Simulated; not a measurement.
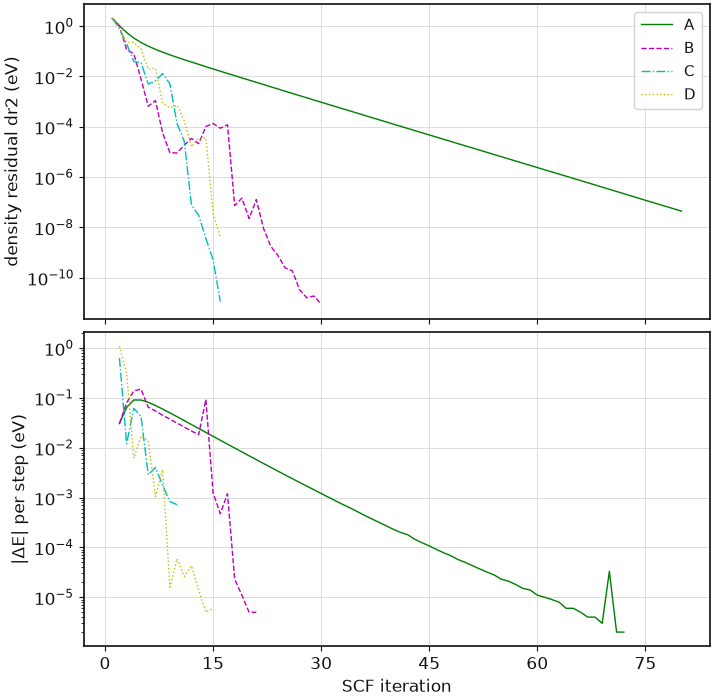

The same cell was run with different SCF settings; each curve is one run.
Cu$_{2}$O (Pn-3m, 6 atoms in the cell); DFT, PBE, PAW, plane waves, scalar-relativistic; cutoff 420 eV, 6×6×6 k-mesh, Fermi–Dirac smearing of 0.1 eV, collinear spins.
Iteration limit: 80.

A: linear mixing, beta 0.1, no preconditioner
B: Broyden, beta 0.1, history 4, no preconditioner
C: Broyden, beta 0.5, history 8, no preconditioner
D: Anderson, beta 1.0, backtracking line search

Question: How did each run end?

Answer: Run C converged in 16 iterations. Run D converged in 16 iterations. Run B converged in 30 iterations. Run A stopped unconverged after 80 (slow but unfinished convergence).

The converged runs agree in energy within 1 meV per atom.

Cost: 4 timed runs behind this (inputs of 6 atoms; 1 unconverged or failed) lasted 14 to 31 s of wall time each, on 2 threads of Arm Neoverse V2. The hosts were shared with other jobs. The program was a development build.
